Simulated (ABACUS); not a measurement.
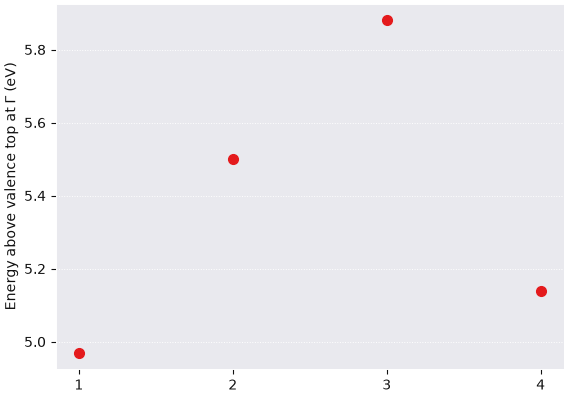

Lowest conduction level at Γ, counted from the valence-band top at Γ, by several methods on one cell of rocksalt NaCl, space group Fm-3m (No. 225), 2 atoms in the primitive cell, volume scaled by a factor 1.02; cubic a = 5.625 Å. All runs are without spin-orbit coupling and carry no moments.

**Which column is which method? They are r2SCAN, PBEsol, PBE and TPSS.**

1 is PBEsol; 2 is TPSS; 3 is r2SCAN; 4 is PBE.

| method | program | Γ (eV) |
| --- | --- | --- |
| PBEsol | ABACUS | 4.97 |
| PBE | ABACUS | 5.14 |
| TPSS | ABACUS | 5.50 |
| r2SCAN | ABACUS | 5.88 |

Settings. PBEsol: PseudoDojo NC SR 0.4.1 PBEsol standard, 8×8×8 k mesh, 1211 eV cutoff, Fermi-Dirac smearing of 0.05 eV (ABACUS 3.10.1). PBE: PseudoDojo NC SR 0.4.1 PBE standard, 8×8×8 k mesh, 1211 eV cutoff, Fermi-Dirac smearing of 0.05 eV (ABACUS). TPSS: SG15 ONCV 1.2 PBE, 5×5×5 k mesh, 1401 eV cutoff, Fermi-Dirac smearing of 0.05 eV (ABACUS 3.10.1). r2SCAN: SG15 ONCV 1.2 PBE, 5×5×5 k mesh, 1401 eV cutoff, Fermi-Dirac smearing of 0.05 eV (ABACUS).

These are four of the 15 methods that were run on this cell. LDA, GGA and most meta-GGA functionals understate gaps. The cell is a database's computed one. TPSS and r2SCAN: the potentials were made for another functional.

Wall times with 2 atoms in the input: PBE equation of state, 4.8 s; PBEsol equation of state, 7.1 s; TPSS equation of state, 12 s; r2SCAN equation of state, 13 s. They ran on 4 MPI ranks of Intel Xeon Gold 6455B (Sapphire Rapids) or Intel Xeon Platinum 8488C (Sapphire Rapids). The times give a sense of scale, and aren't a controlled comparison. The hosts were shared with other jobs, which can slow a run.
